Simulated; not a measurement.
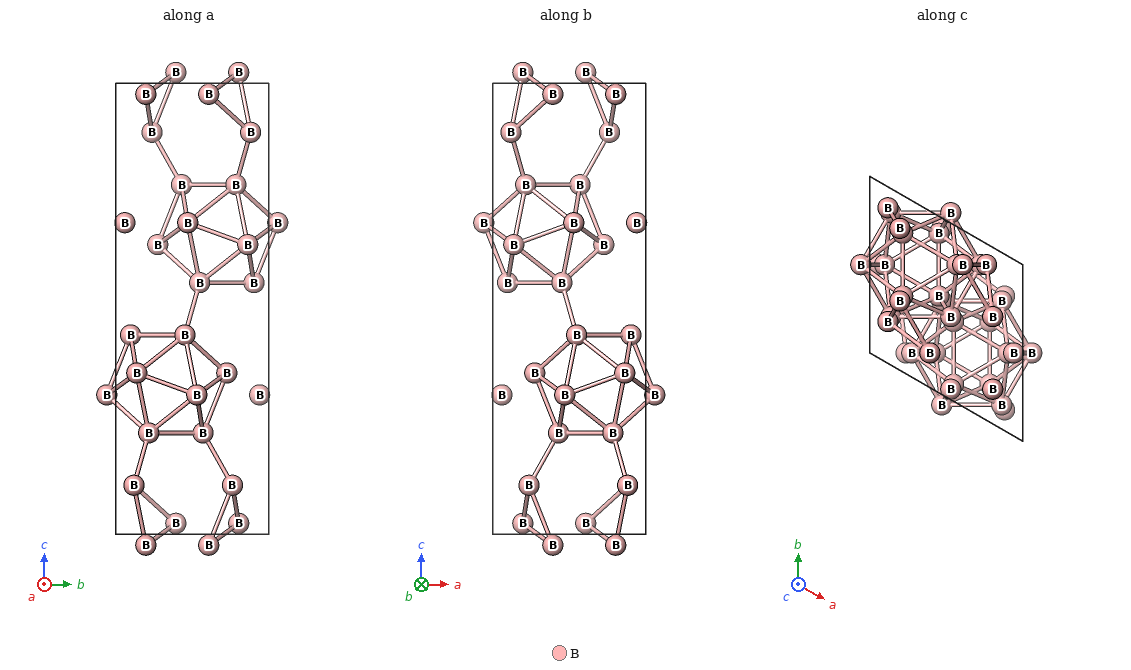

Structure drawing (ball-and-stick), viewed along the a axis, along the b axis and along the c axis. The conventional unit cell is outlined; an atom on or near a face, edge or corner is repeated at each equivalent position.

Cell parameters: a = 4.899 Å, b = 4.899 Å, c = 12.514 Å, α = 90.00°, β = 90.00°, γ = 120.00°.

Sticks mark B–B up to 1.95 Å (cut-off distances).

The composition is B.

### Which Bravais lattice does it have?

Rhombohedral (trigonal R) lattice; the crystal system is trigonal.

### In how many dimensions do the bonds extend?

The bonds build a three-dimensional framework.

Provenance: a structure listed in the Materials Project. What is shown is the relaxed result from DFT r2SCAN, scalar-relativistic, plane waves, PAW.

Timing: the r2SCAN cell relaxation behind this (12 atoms in its input) took 91 s of wall time on 2 threads (processor not recorded). The program was a development build.
